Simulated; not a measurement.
**A point defect in Hf3N4: densities and their changes**

Supercell: a = 6.82 Å, b = 8.64 Å, c = 9.02 Å, α = 94.28°, β = 100.89°, γ = 101.38°.

Level of theory: DFT PBE, scalar-relativistic, plane waves, PAW.

Core electrons are frozen (PAW), so the maps are meaningful between the atoms, not at the nuclei.

### 1. The defect

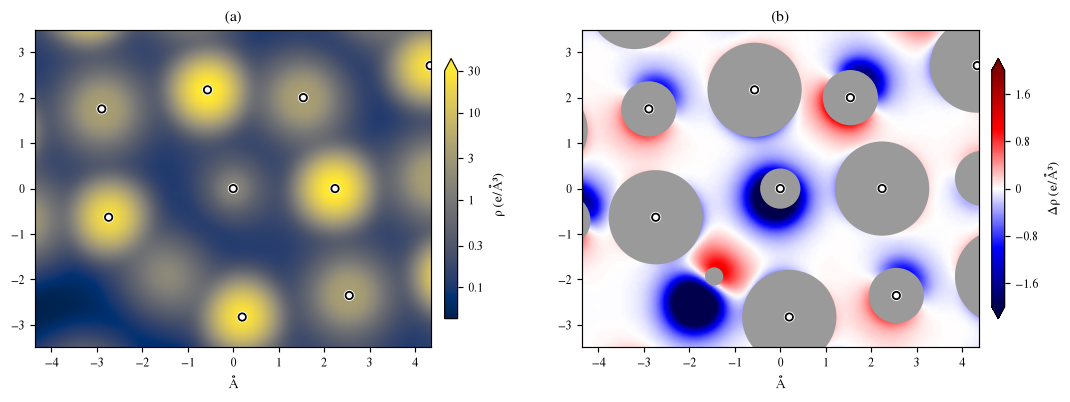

A point defect in Hf3N4, in a 42-site supercell (relaxed): (a) valence pseudo-density and (b) its difference from the perfect crystal, on a plane through the defect site (centre) and two of its neighbours; periodic copies of the defect may show near the edges. Circles mark nuclei; grey discs cover the cores in (b).

Host space group R-3m; k mesh 2×2×2, Gaussian smearing of 0.05 eV; spin-polarised. The host cell comes from a database of computed structures, not from a measurement. Periodic copies of the defect are only 6.8 Å apart, so its states may overlap. The defect started at one place with small seeded moments; other sites and spin states weren't tried.

Q: Which defect is it: interstitial H, interstitial Li or H on a nitrogen site?

A: H on a nitrogen site: the site holds an atom whose density differs from that of its host twins. Counted by group (filled d shells left out), the cell holds 4 valence electrons fewer than the perfect one, and no moment.

### 2. States near the Fermi level

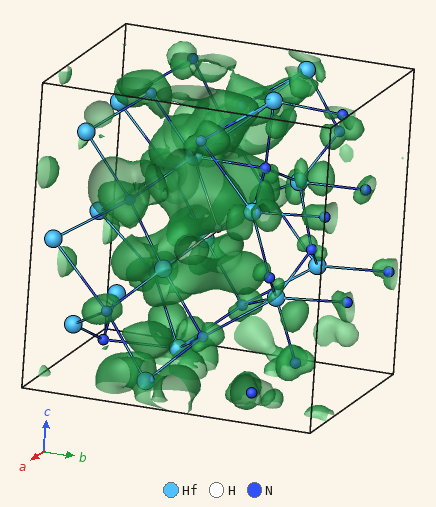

H on a nitrogen site in Hf3N4 (42-site supercell, relaxed). Density of the Kohn–Sham states between −0.25 and +0.25 eV from the Fermi level, scaled to one electron: green surface at 0.004 1/Å³, in the supercell (defect at the centre) seen slightly off an axis.

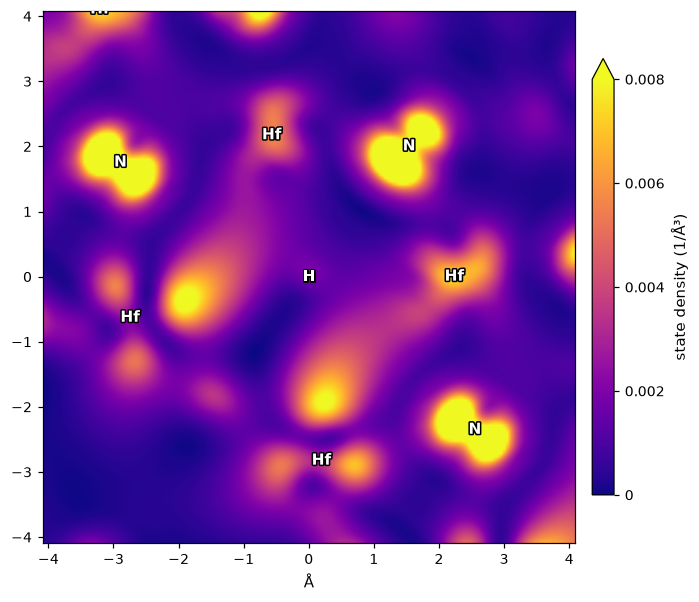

The same field as a map on a plane through the defect site (centre) and two of its neighbours; periodic copies of the defect may show near the edges.

Q: Is this a localised defect state, and where does it sit?

A: The summed density of these states is partly localised: about 35 % of it stands above the even share that like atoms far from the site hold, and about 25 % lies on the four atoms within 2.3 Å of the site, out of 42. The largest shares are on one Hf atom 2.3 Å from the site (10 %), one Hf atom 2.2 Å from the site (under 10 %) and one Hf atom 4.1 Å from the site (under 10 %). Shares are sums over atomic cells sized by the Bader volumes. The cell has no gap at its Fermi level, and in so small a cell a shallow state also piles up near the site, so this doesn't show a bound level. Projected on a minimal set of atomic orbitals, a measure other than the cells, its character is Hf 5d (75 %) and N 2p (20 %). The window holds 3.0 one-electron states a cell. The perfect supercell's gap on this k mesh is 1.1 eV (semilocal functionals narrow gaps, and a coarse mesh can miss the band edges).

### 3. Changing the charge

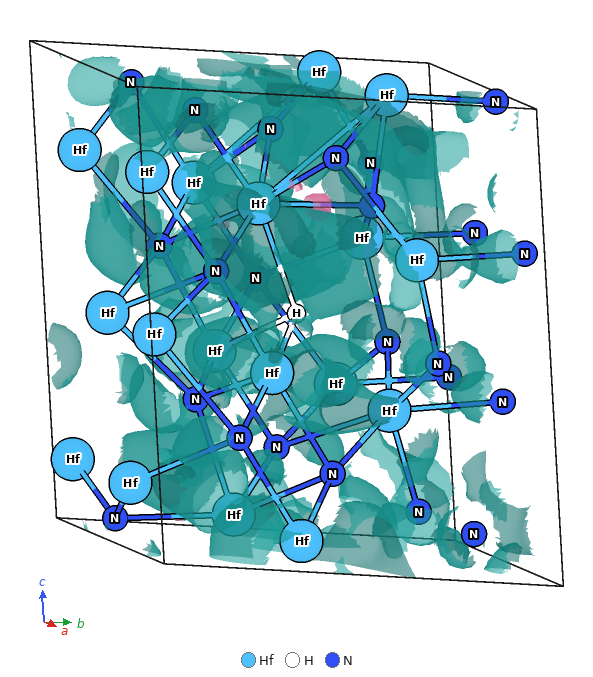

H on a nitrogen site in Hf3N4 (42-site supercell, charge −1 at the neutral defect's positions). Change of density from the neutral defect, for each electron added, positive where density is gained: teal surfaces at +0.003 and pink ones at −0.003 1/Å³, in the supercell (defect at the centre) seen slightly off an axis (the regions close to the nuclei are left out). Cores are masked to 1.0 Å (Hf), 0.4 Å (H) and 0.6 Å (N).

Host space group R-3m; k mesh 2×2×2, Gaussian smearing of 0.05 eV; spin-polarised; the charge is compensated by a uniform background, with no correction for the cell's size. The host cell comes from a database of computed structures, not from a measurement. Periodic copies of the defect are only 6.8 Å apart, so its states may overlap. The defect started at one place with small seeded moments; other sites and spin states weren't tried.

Q: Does the defect hold the charge?

A: The map is the change of the whole density, so it holds the host's screening as well as the carrier: about 15 % of it stands above the even share that like atoms far from the site hold, and about 15 % lies on the four atoms within 2.3 Å of the site, out of 42. The largest shares are on one Hf atom 2.3 Å from the site (under 10 %).
Shares are sums over atomic cells sized by the Bader volumes.
Neither charge state keeps a moment in this calculation; in the one with an odd electron count both spins share partly filled bands, which isn't shown to be the ground state.
The charged cell has no gap at its Fermi level and the moment changes by less than the charge: the charge is exchanged largely with partly filled bands or levels, so in this small cell it isn't a clean charge state of the defect, whatever the isolated defect does.
The neutral cell has no gap at its Fermi level: its highest electrons sit in a partly filled band, so moments needn't be whole; PBE's narrow gaps, its spreading of carriers and the small cell can add to this.

Run times: 6.2 min (neutral defect), 41 s (perfect supercell), 12 min (state densities) and 5.5 min (charged defect), on 4 threads of Arm Neoverse V1, on a shared host.
